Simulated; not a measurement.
# SrTiO₃: geometry relaxation (part 2 of 3)

Continued. System: SrTiO₃ (10 atoms in the cell). Method: DFT PBE, scalar-relativistic, plane waves, PAW, no spin polarisation; cutoff 420 eV, 8×8×8 k-mesh, Gaussian smearing of 0.02 eV. The structure derives from an entry of the Crystallography Open Database.

Geometry of the input (Å; fractional positions):
```
-2.7555  2.7555  3.8980
2.7555  -2.7555  3.8980
2.7555  2.7555  -3.8980
Sr 0.7500  0.2500  0.5000
Sr 0.2500  0.7500  0.5000
Ti 0.0000  0.0000  0.0000
Ti 0.5000  0.5000  0.0000
O  0.2500  0.2500  0.0000
O  0.7500  0.7500  0.0000
O  0.7451  0.2451  0.9902
O  0.2451  0.2549  0.5000
O  0.2549  0.7549  0.0098
O  0.7549  0.7451  0.5000
```

The program's output, continued:
```
SCF iter   1: F=—  HF=-15508.958178 eV  |F-HF|=—  |Δ(HF+E_count)|=         —  Δρ=6.12e-3  dr2=2.70e-2  ethr=3.25e-5  ⟨swp⟩=3.5  Hψ=13550  notcnv=0  defer=2
preconditioner: auto → Resta (q_TF=auto, 2.545 Å⁻¹)  ε∞=5.8  [insulator: Δε(μ)=2.008 eV  Ē_g=11.966 eV  σ=0.020 eV  W_gap=1.00  n_scr=26 (ndim 8)  ℏωp=26.1 eV  f_vac=0.000  D(μ)=0.00/eV (n_scr^D=0)  ε∞_Penn≈5.8]
SCF iter   2: F=—  HF=-15508.959373 eV  |F-HF|=—  |Δ(HF+E_count)|=   1.19e-3  Δρ=3.60e-3  dr2=1.09e-2  ethr=3.25e-5  ⟨swp⟩=2.3  Hψ=3515  notcnv=0  defer=2
SCF iter   3: F=—  HF=-15508.960443 eV  |F-HF|=—  |Δ(HF+E_count)|=   1.07e-3  Δρ=4.04e-4  dr2=2.07e-4  ethr=1.37e-5  ⟨swp⟩=2.8  Hψ=4867  notcnv=0  defer=2
SCF iter   4: F=—  HF=-15508.960494 eV  |F-HF|=—  |Δ(HF+E_count)|=   5.13e-5  Δρ=1.57e-4  dr2=1.85e-5  ethr=2.59e-7  ⟨swp⟩=2.2  Hψ=4624  notcnv=0  defer=1
SCF iter   5: F=—  HF=-15508.960489 eV  |F-HF|=—  |Δ(HF+E_count)|=   4.64e-6  Δρ=3.22e-5  dr2=1.24e-6  ethr=2.31e-8  ⟨swp⟩=2.1  Hψ=4717  notcnv=0  defer=1
SCF iter   6: F=—  HF=-15508.960492 eV  |F-HF|=—  |Δ(HF+E_count)|=   3.03e-6  Δρ=7.62e-6  dr2=8.80e-8  ethr=1.55e-9  ⟨swp⟩=2.0  Hψ=4798  notcnv=0  defer=1
SCF iter   7: F=-15508.960492 eV  HF=-15508.960492 eV  |F-HF|=3.10e-9  |Δ(HF+E_count)|=   3.47e-8  Δρ=3.38e-6  dr2=1.17e-8  ethr=1.90e-11  ⟨swp⟩=12.4  Hψ=21270  notcnv=0
SCF 7 converged in 7 iterations: F = -15508.960492 eV  dr2 = 1.17e-8
relax step   7: F+E_penalty+E_count = -15508.96049223 eV  Δ(F+E_penalty+E_count) = +8.669e-3 eV  max|allowed force component| = 5.719e-2 eV/Å  Δτ_max = 0.0969 Å  P = -0.101 GPa  Ω = 121.541 Å³  energy of the carried Pulay correction = -1.138e-2 eV  (7 SCF iters, dr2 threshold 1.52e-8 eV, rejected (line search))
Crystal: 10 atoms, lattice volume = 121.663 Å³
iter 1 solved again at ethr=2.18e-5 eV; its pass at ethr=3.10e-3 eV (dr2=1.74e-2 eV) is discarded
SCF iter   1: F=—  HF=-15508.968703 eV  |F-HF|=—  |Δ(HF+E_count)|=         —  Δρ=4.81e-3  dr2=1.68e-2  ethr=2.18e-5  ⟨swp⟩=3.4  Hψ=12857  notcnv=0  defer=4
preconditioner: auto → Resta (q_TF=auto, 2.544 Å⁻¹)  ε∞=5.7  [insulator: Δε(μ)=1.912 eV  Ē_g=11.970 eV  σ=0.020 eV  W_gap=1.00  n_scr=26 (ndim 8)  ℏωp=26.1 eV  f_vac=0.000  D(μ)=0.00/eV (n_scr^D=0)  ε∞_Penn≈5.7]
SCF iter   2: F=—  HF=-15508.969354 eV  |F-HF|=—  |Δ(HF+E_count)|=   6.51e-4  Δρ=2.84e-3  dr2=6.83e-3  ethr=2.10e-5  ⟨swp⟩=1.3  Hψ=2973  notcnv=0
SCF iter   3: F=—  HF=-15508.969902 eV  |F-HF|=—  |Δ(HF+E_count)|=   5.48e-4  Δρ=2.98e-4  dr2=1.18e-4  ethr=8.53e-6  ⟨swp⟩=2.6  Hψ=4574  notcnv=0  defer=1
SCF iter   4: F=—  HF=-15508.969937 eV  |F-HF|=—  |Δ(HF+E_count)|=   3.52e-5  Δρ=1.23e-4  dr2=1.37e-5  ethr=1.47e-7  ⟨swp⟩=2.1  Hψ=4596  notcnv=0
SCF iter   5: F=—  HF=-15508.969926 eV  |F-HF|=—  |Δ(HF+E_count)|=   1.12e-5  Δρ=3.17e-5  dr2=1.30e-6  ethr=1.71e-8  ⟨swp⟩=2.0  Hψ=4716  notcnv=0
SCF iter   6: F=—  HF=-15508.969925 eV  |F-HF|=—  |Δ(HF+E_count)|=   9.43e-7  Δρ=1.02e-5  dr2=1.50e-7  ethr=1.63e-9  ⟨swp⟩=2.0  Hψ=4700  notcnv=0
SCF iter   7: F=—  HF=-15508.969925 eV  |F-HF|=—  |Δ(HF+E_count)|=   3.38e-8  Δρ=3.53e-6  dr2=1.49e-8  ethr=1.88e-10  ⟨swp⟩=2.0  Hψ=4740  notcnv=0
SCF iter   8: F=—  HF=-15508.969925 eV  |F-HF|=—  |Δ(HF+E_count)|=   3.11e-9  Δρ=7.17e-7  dr2=6.34e-10  ethr=1.86e-11  ⟨swp⟩=2.0  Hψ=4724  notcnv=0
SCF iter   9: F=-15508.969925 eV  HF=-15508.969925 eV  |F-HF|=9.09e-12  |Δ(HF+E_count)|=  2.31e-10  Δρ=1.35e-7  dr2=1.73e-11  ethr=1.00e-12  ⟨swp⟩=8.6  Hψ=16882  notcnv=0
SCF 8 converged in 9 iterations: F = -15508.969925 eV  dr2 = 1.73e-11
relax step   8: F+E_penalty+E_count = -15508.96992515 eV  Δ(F+E_penalty+E_count) = -7.637e-4 eV  max|allowed force component| = 1.586e-3 eV/Å  Δτ_max = 0.0206 Å  P = -0.003 GPa  Ω = 121.663 Å³  energy of the carried Pulay correction = -1.181e-2 eV  (9 SCF iters, accepted)
Initial wavefunctions: pseudopotential atomic-orbital guess (no wavefunctions were taken with the density)
iter 1 solved again at ethr=5.24e-7 eV; its pass at ethr=3.10e-3 eV (dr2=4.19e-4 eV) is discarded
SCF iter   1: F=—  HF=-15508.983356 eV  |F-HF|=—  |Δ(HF+E_count)|=         —  Δρ=3.17e-4  dr2=1.22e-5  ethr=5.24e-7  ⟨swp⟩=4.2  Hψ=21836  notcnv=0
preconditioner: auto → Resta (q_TF=auto, 2.544 Å⁻¹)  ε∞=5.7  [insulator: Δε(μ)=1.925 eV  Ē_g=11.995 eV  σ=0.020 eV  W_gap=1.00  n_scr=26 (ndim 8)  ℏωp=26.1 eV  f_vac=0.000  D(μ)=0.00/eV (n_scr^D=0)  ε∞_Penn≈5.7]
SCF iter   2: F=—  HF=-15508.983671 eV  |F-HF|=—  |Δ(HF+E_count)|=   3.15e-4  Δρ=1.54e-4  dr2=2.32e-6  ethr=1.53e-8  ⟨swp⟩=2.0  Hψ=4728  notcnv=0
SCF iter   3: F=—  HF=-15508.983782 eV  |F-HF|=—  |Δ(HF+E_count)|=   1.12e-4  Δρ=3.04e-5  dr2=1.27e-7  ethr=2.90e-9  ⟨swp⟩=2.1  Hψ=4720  notcnv=0
SCF iter   4: F=—  HF=-15508.983786 eV  |F-HF|=—  |Δ(HF+E_count)|=   3.54e-6  Δρ=1.56e-6  dr2=2.22e-9  ethr=1.58e-10  ⟨swp⟩=2.0  Hψ=4720  notcnv=0
SCF iter   5: F=—  HF=-15508.983786 eV  |F-HF|=—  |Δ(HF+E_count)|=   9.91e-9  Δρ=4.27e-7  dr2=2.80e-10  ethr=2.78e-12  ⟨swp⟩=2.4  Hψ=4536  notcnv=0
SCF iter   6: F=-15508.983786 eV  HF=-15508.983786 eV  |F-HF|=5.46e-12  |Δ(HF+E_count)|=  4.00e-11  Δρ=8.63e-8  dr2=9.48e-12  ethr=1.00e-12  ⟨swp⟩=7.6  Hψ=15219  notcnv=0
SCF 9 converged in 6 iterations: F = -15508.983786 eV  dr2 = 9.48e-12
relax step   9: F+E_penalty+E_count = -15508.98378586 eV  Δ(F+E_penalty+E_count) = -1.386e-2 eV  max|allowed force component| = 1.720e-3 eV/Å  Δτ_max = 0.0000 Å  P = +0.196 GPa  Ω = 121.663 Å³  stress off target by 2.16e-1 GPa  SCF on the basis re-selected at this cell (its energy is not comparable with the rows above)  (6 SCF iters)
basis re-selected at this cell: Δ(F+E_penalty+E_count) = -1.386e-2 eV, ΔP = +0.198 GPa vs the last step (what re-selecting the basis moved, of the pressure what is left beyond the Pulay correction that the steps carried, after the strain that the cell walked since its last selection, with what the two solves' SCF thresholds leave and, on support functions, any second-order correction that the steps lacked; it is no measure of the basis error at this ecutwfc). This SCF's stress stands 2.16e-1 GPa from its target on what of the cell is left free (relax.cell.stress_tol is 5.00e-2 GPa) and its largest allowed force component is 1.72e-3 eV/Å (relax.f_tol is 5.00e-3 eV/Å): not within both, so this SCF does not close the relaxation
Crystal: 10 atoms, lattice volume = 121.798 Å³
iter 1 solved again at ethr=8.49e-8 eV; its pass at ethr=3.10e-3 eV (dr2=6.79e-5 eV) is discarded
SCF iter   1: F=—  HF=-15508.983416 eV  |F-HF|=—  |Δ(HF+E_count)|=         —  Δρ=3.01e-4  dr2=6.37e-5  ethr=8.49e-8  ⟨swp⟩=2.4  Hψ=12780  notcnv=0
preconditioner: auto → Resta (q_TF=auto, 2.544 Å⁻¹)  ε∞=5.7  [insulator: Δε(μ)=1.925 eV  Ē_g=11.985 eV  σ=0.020 eV  W_gap=1.00  n_scr=26 (ndim 8)  ℏωp=26.1 eV  f_vac=0.000  D(μ)=0.00/eV (n_scr^D=0)  ε∞_Penn≈5.7]
SCF iter   2: F=—  HF=-15508.983396 eV  |F-HF|=—  |Δ(HF+E_count)|=   2.00e-5  Δρ=1.55e-4  dr2=1.75e-5  ethr=7.96e-8  ⟨swp⟩=2.5  Hψ=4586  notcnv=0
SCF iter   3: F=—  HF=-15508.983399 eV  |F-HF|=—  |Δ(HF+E_count)|=   2.74e-6  Δρ=3.84e-5  dr2=1.65e-6  ethr=2.19e-8  ⟨swp⟩=1.0  Hψ=2950  notcnv=0
iter 4 did not close the SCF: its close was put off for the readings that it lacked (scf_convergence_deferred on its scf_iter line)
SCF iter   4: F=-15508.983400 eV  HF=-15508.983400 eV  |F-HF|=2.44e-8  |Δ(HF+E_count)|=   3.00e-7  Δρ=6.26e-6  dr2=3.46e-8  ethr=2.07e-9  ⟨swp⟩=2.3  Hψ=4348  notcnv=0
iter 5 did not close the SCF: its close was put off for the readings that it lacked (scf_convergence_deferred on its scf_iter line)
SCF iter   5: F=-15508.983400 eV  HF=-15508.983400 eV  |F-HF|=1.69e-9  |Δ(HF+E_count)|=   3.17e-8  Δρ=1.56e-6  dr2=2.69e-9  ethr=4.33e-11  ⟨swp⟩=2.0  Hψ=4713  notcnv=0
SCF iter   6: F=-15508.983400 eV  HF=-15508.983400 eV  |F-HF|=7.28e-11  |Δ(HF+E_count)|=   2.31e-9  Δρ=5.13e-7  dr2=3.21e-10  ethr=3.36e-12  ⟨swp⟩=7.4  Hψ=19065  notcnv=0
SCF 10 converged in 6 iterations: F = -15508.983400 eV  dr2 = 3.21e-10
relax step  10: F+E_penalty+E_count = -15508.98339954 eV  Δ(F+E_penalty+E_count) = +3.863e-4 eV  max|allowed force component| = 3.245e-4 eV/Å  Δτ_max = 0.0040 Å  P = -0.011 GPa  Ω = 121.798 Å³  energy of the carried Pulay correction = -4.831e-4 eV  (6 SCF iters, dr2 threshold 1.16e-7 eV, accepted)
iter 1 solved again at ethr=5.17e-7 eV; its pass at ethr=3.10e-3 eV (dr2=4.13e-4 eV) is discarded
SCF iter   1: F=—  HF=-15508.983906 eV  |F-HF|=—  |Δ(HF+E_count)|=         —  Δρ=1.22e-5  dr2=2.48e-8  ethr=5.17e-7  ⟨swp⟩=4.3  Hψ=21886  notcnv=0
eigensolver tolerance schedule: the retry pair's looser diagonalisation over-reported the residual by 16675.90 of it (diagonalisation noise at an unbounded share of the residual, at the tolerance the schedule requests for it); recorded, not acted on — ethr = c·dr2/N_el stays at c = 1.0e-1
preconditioner: auto → Resta (q_TF=auto, 2.544 Å⁻¹)  ε∞=5.7  [insulator: Δε(μ)=1.925 eV  Ē_g=11.984 eV  σ=0.020 eV  W_gap=1.00  n_scr=26 (ndim 8)  ℏωp=26.1 eV  f_vac=0.000  D(μ)=0.00/eV (n_scr^D=0)  ε∞_Penn≈5.7]
SCF iter   2: F=—  HF=-15508.983888 eV  |F-HF|=—  |Δ(HF+E_count)|=   1.80e-5  Δρ=6.78e-6  dr2=1.01e-8  ethr=3.10e-11  ⟨swp⟩=4.1  Hψ=8264  notcnv=0
SCF iter   3: F=—  HF=-15508.983888 eV  |F-HF|=—  |Δ(HF+E_count)|=   1.60e-7  Δρ=2.46e-6  dr2=7.34e-10  ethr=1.26e-11  ⟨swp⟩=2.0  Hψ=4720  notcnv=0
SCF iter   4: F=—  HF=-15508.983888 eV  |F-HF|=—  |Δ(HF+E_count)|=   2.81e-8  Δρ=9.29e-7  dr2=1.43e-10  ethr=1.00e-12  ⟨swp⟩=2.8  Hψ=5391  notcnv=0
iter 5 did not close the SCF: its close was put off for the readings that it lacked (scf_convergence_deferred on its scf_iter line)
SCF iter   5: F=-15508.983888 eV  HF=-15508.983888 eV  |F-HF|=2.00e-10  |Δ(HF+E_count)|=   3.80e-9  Δρ=2.55e-7  dr2=3.01e-11  ethr=1.00e-12  ⟨swp⟩=1.0  Hψ=2950  notcnv=0
iter 6 did not close the SCF: its close was put off for the readings that it lacked (scf_convergence_deferred on its scf_iter line)
SCF iter   6: F=-15508.983888 eV  HF=-15508.983888 eV  |F-HF|=3.64e-12  |Δ(HF+E_count)|=  2.11e-10  Δρ=7.94e-8  dr2=7.50e-12  ethr=1.00e-12  ⟨swp⟩=1.0  Hψ=2950  notcnv=0
iter 7 did not close the SCF: its close was put off for the readings that it lacked (scf_convergence_deferred on its scf_iter line)
SCF iter   7: F=-15508.983888 eV  HF=-15508.983888 eV  |F-HF|=7.28e-12  |Δ(HF+E_count)|=  3.64e-12  Δρ=2.81e-8  dr2=1.22e-12  ethr=1.00e-12  ⟨swp⟩=1.0  Hψ=2950  notcnv=0
iter 8 did not close the SCF: its close was put off for the readings that it lacked (scf_convergence_deferred on its scf_iter line)
SCF iter   8: F=-15508.983888 eV  HF=-15508.983888 eV  |F-HF|=3.64e-12  |Δ(HF+E_count)|=  1.82e-12  Δρ=1.13e-8  dr2=1.98e-13  ethr=1.00e-12  ⟨swp⟩=1.0  Hψ=2950  notcnv=0
SCF iter   9: F=-15508.983888 eV  HF=-15508.983888 eV  |F-HF|=0.00e0  |Δ(HF+E_count)|=  1.82e-12  Δρ=3.99e-9  dr2=2.10e-14  ethr=1.00e-12  ⟨swp⟩=3.8  Hψ=10348  notcnv=0
SCF 11 converged in 9 iterations: F = -15508.983888 eV  dr2 = 2.10e-14
relax step  11: F+E_penalty+E_count = -15508.98388780 eV  Δ(F+E_penalty+E_count) = -4.883e-4 eV  max|allowed force component| = 3.187e-4 eV/Å  Δτ_max = 0.0000 Å  P = -0.008 GPa  Ω = 121.798 Å³  stress off target by 9.55e-3 GPa  SCF on the basis re-selected at this cell (its energy is not comparable with the rows above)  (9 SCF iters)
```

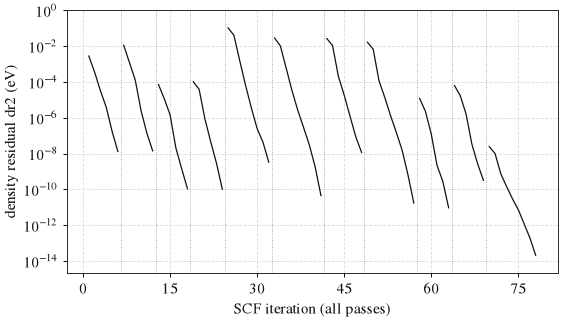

Convergence of the self-consistent field: density residual dr2 against the SCF iteration. The dotted lines part the SCF passes of the relaxation: geometry steps, rejected trials and re-solves on a re-selected basis. The 11 passes take 6 to 9 iterations each, 78 in all.

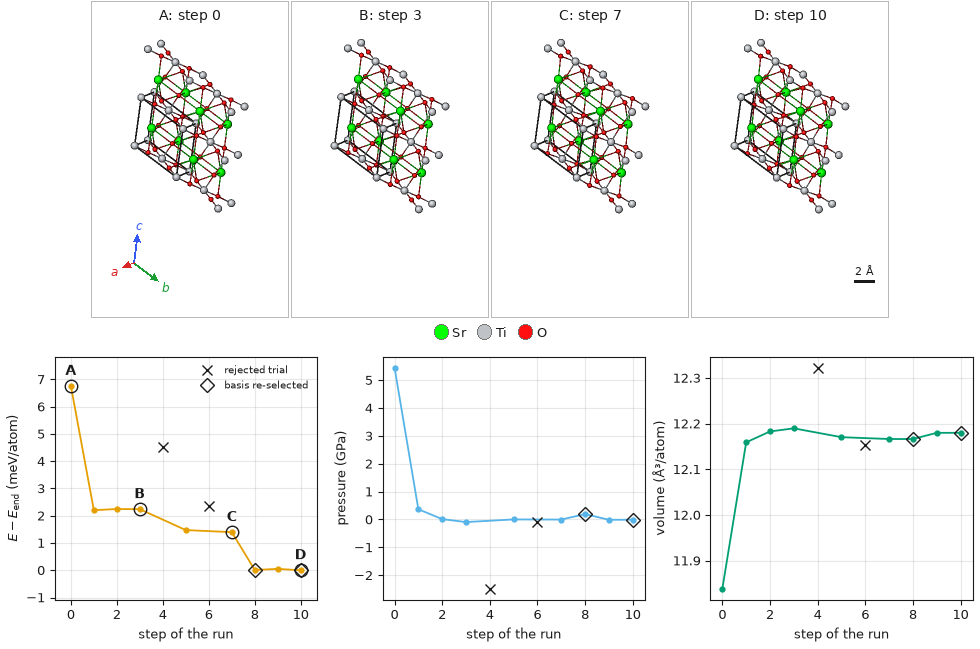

Frames of the relaxation (ball-and-stick view of the cell of the calculation, repeated 1 × 2 × 2, seen slightly off an axis) above the curves, on which the letters mark them (the first geometry is step 0 here and step 1 in the log).

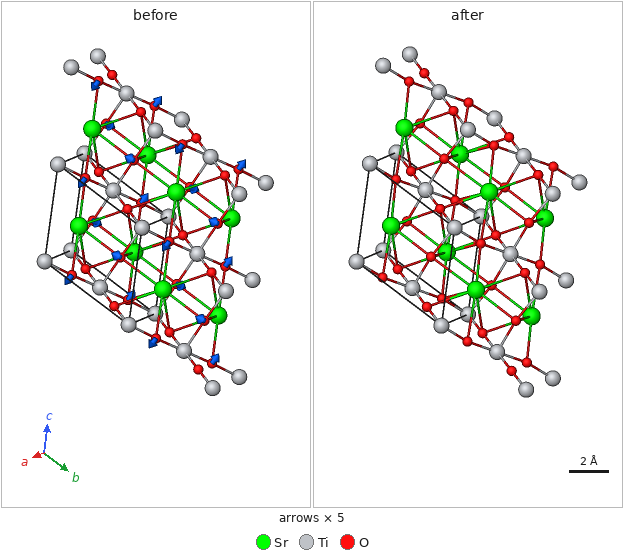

Before (left) and after (right) the relaxation, at one scale (ball-and-stick view of the cell of the calculation, repeated 1 × 2 × 2, seen slightly off an axis). The blue arrows give the displacements (without the part carried along by the change of the cell), magnified 5 times. The largest moves relative to the cell, 0.13 Å, are those of O7, O8, O9 and O10. Sr and Ti stay in place. The volume changes by +2.9 %, with a = b = c 5.512 → 5.568 Å (+1.0 %), α 120.0° → 120.2°, β 120.0° → 120.2°, γ 90.0° → 89.7°. Distances before and after: Sr1–O10 2.783 → 2.908 Å, Ti3–O10 1.949 → 1.972 Å, Sr1–O5 2.756 → 2.778 Å. Among the angles that change: Ti3–O10–Ti4 177.8° → 170.0°, Sr1–O10–Sr2 91.2° → 95.5°, Sr1–O10–Sr1 178.9° → 175.0°. The space group stays I4/mcm (No. 140). Over 8 geometry steps the energy falls by 6.7 meV per atom. Largest force component: 0.011 eV/Å at the start, 0.00032 eV/Å at the end. Pressure: 5.45 GPa at the start and −0.01 GPa at the end. The line search rejected the trial steps at points 4, 6 (counted from 0) and went back. The energy change given includes the shifts at the re-selections in mid-walk, which come without any move. A last SCF at the same geometry on a re-selected plane-wave basis shifts the energy by next to nothing (0.0 meV per atom). (Atoms are counted from 1 in the order of the input.)

```
basis re-selected at this cell: Δ(F+E_penalty+E_count) = -4.883e-4 eV, ΔP = +0.003 GPa vs the last step (what re-selecting the basis moved, of the pressure what is left beyond the Pulay correction that the steps carried, after the strain that the cell walked since its last selection, with what the two solves' SCF thresholds leave and, on support functions, any second-order correction that the steps lacked; it is no measure of the basis error at this ecutwfc). This SCF's stress stands 9.55e-3 GPa from its target on what of the cell is left free (relax.cell.stress_tol is 5.00e-2 GPa) and its largest allowed force component is 3.19e-4 eV/Å (relax.f_tol is 5.00e-3 eV/Å): within both
SCF converged after 9 iterations
Free energy (F): -15508.983888 eV
Harris-Foulkes:  -15508.983888 eV  (|F-HF|=0.00e0)
Internal energy: -15508.983888 eV  (E = F + TS)
E sigma→0 (E₀):  -15508.983888 eV
Fermi energy:    10.551383 eV
--- Per-component energies (eV) ---
  E_band       = -435.473783
  E_kinetic    = 2091.613278
  E_local      = -4810.842639  (includes V_loc(G=0)·N_el)
  E_nonlocal   = 695.797027
  E_hartree    = 1679.386403
  E_xc         = -991.963823
  E_vxc        = -1143.158431  (∫ρ·V_xc dr)
  E_paw        = -8426.720583  (= ΣΔE_a)
  E_vpaw       = -627.670904  (= ΣTr[D̂ρ^β])
  E_aug_tail   = 0.015071  (compensation charges beyond the density's cutoff)
  E_ewald      = -5746.268622
  E_smearing   = -0.000000  (= −TS)
  E_closure    = 0.000000  (closes the sum)
  Σ components = -15508.983888   (vs F -15508.983888, Δ=0.00e0)
--- Forces (eV/Å), atoms counted from 1 ---
  atom   1  Sr    -0.00000000    -0.00000000    -0.00000000
  atom   2  Sr     0.00000000    -0.00000000     0.00000000
  atom   3  Ti     0.00000000     0.00000000     0.00000000
  atom   4  Ti     0.00000000     0.00000000    -0.00000000
  atom   5  O     -0.00000000     0.00000000    -0.00000000
  atom   6  O      0.00000000    -0.00000000     0.00000000
  atom   7  O      0.00031867     0.00031867    -0.00000000
  atom   8  O     -0.00031867     0.00031867     0.00000000
  atom   9  O     -0.00031867    -0.00031867     0.00000000
  atom  10  O      0.00031867    -0.00031867    -0.00000000
  max |Σ_I F_I| component: 3.58e-18 eV/Å
--- Stress (GPa, compression-positive) ---
       -0.009549       0.000000       0.000000
        0.000000      -0.009549      -0.000000
        0.000000      -0.000000      -0.004655
  P = ⅓ Tr σ = -0.0079 GPa (-0.079 kbar)
--- Band table (eV; the first three rows and the last of 59) ---
```

A run of the PBE cell relaxation behind this (10 atoms in its input) took 2.3 min (wall time) on 4 threads of Arm Neoverse N1, with a peak memory of 0.67 GiB. Command: `dft run input.yaml --threads 4 --pin off --max-ram 10240MiB --backend cpu --events-out ev --progress --plain --runs-dir out`. The host was shared with other jobs. The program was a development build.
